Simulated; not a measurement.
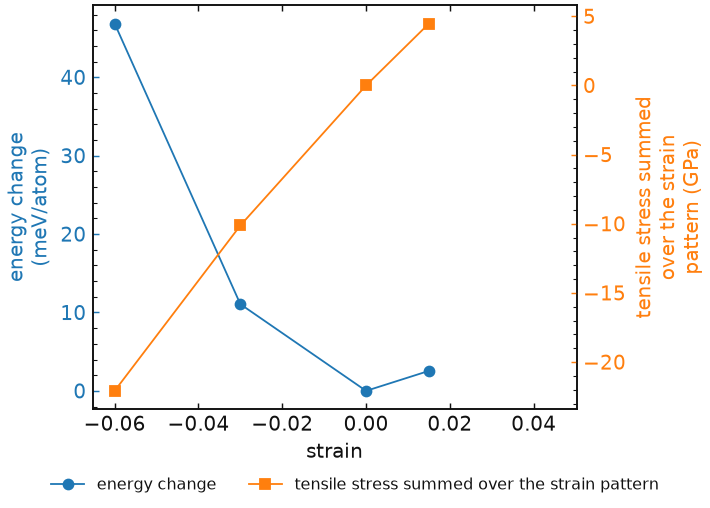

The picture above shows the energy change and tensile stress summed over the strain pattern against strain for Hf₃N₄, space group R-3m (No. 166).

Structure:
```yaml
crystal:
  lattice:
    - [1.69735, 0.97996, 8.41352]
    - [-1.69735, 0.97996, 8.41352]
    - [0.00000, -1.95993, 8.41352]
  atoms:
    - { symbol: Hf, position: [0.22187, 0.22187, 0.22187] }
    - { symbol: Hf, position: [0.77813, 0.77813, 0.77813] }
    - { symbol: Hf, position: [0.00000, 0.00000, 0.00000] }
    - { symbol: N, position: [0.62188, 0.62188, 0.62188] }
    - { symbol: N, position: [0.86776, 0.86776, 0.86776] }
    - { symbol: N, position: [0.13224, 0.13224, 0.13224] }
    - { symbol: N, position: [0.37812, 0.37812, 0.37812] }
```

Calculation: homogeneous strain of a crystal along one Voigt pattern with engineering shear, fractional coordinates fixed, by plane-wave density functional theory with PAW datasets, free energies less that of the undisturbed cell; scalar-relativistic. Level: r2SCAN, no spin polarisation.

wave cutoff 500 eV; k mesh 12×12×12; occupations Gaussian; smearing width 0.05 eV; k shift (0, 0, 0) (mesh steps); start relaxed; strain pattern (0, 0, 1, 0, 0, 0) (xx yy zz yz xz xy with engineering shear).

The point at strain 0.045 is left out of the plot. What does the calculation give there?

```tsv
strain	energy change (meV/atom)	tensile stress summed over the strain pattern (GPa)
0.045	21.74	12.4
```

Run times: 5 of the runs behind this (r2SCAN single point; inputs of 7 atoms) took 47 s to 1.8 min of wall time each (median 48 s), on 2 threads of Intel Xeon Platinum 8259CL (Skylake/Cascade Lake) or Intel Xeon at 2.5 GHz (Skylake/Cascade Lake). Launch command: `dft run input.yaml --threads 2 --pin off --max-ram 5120MiB --backend cpu --events-out ev --progress --plain --runs-dir out`. The hosts were shared, so the times are rough. The program was a development build.
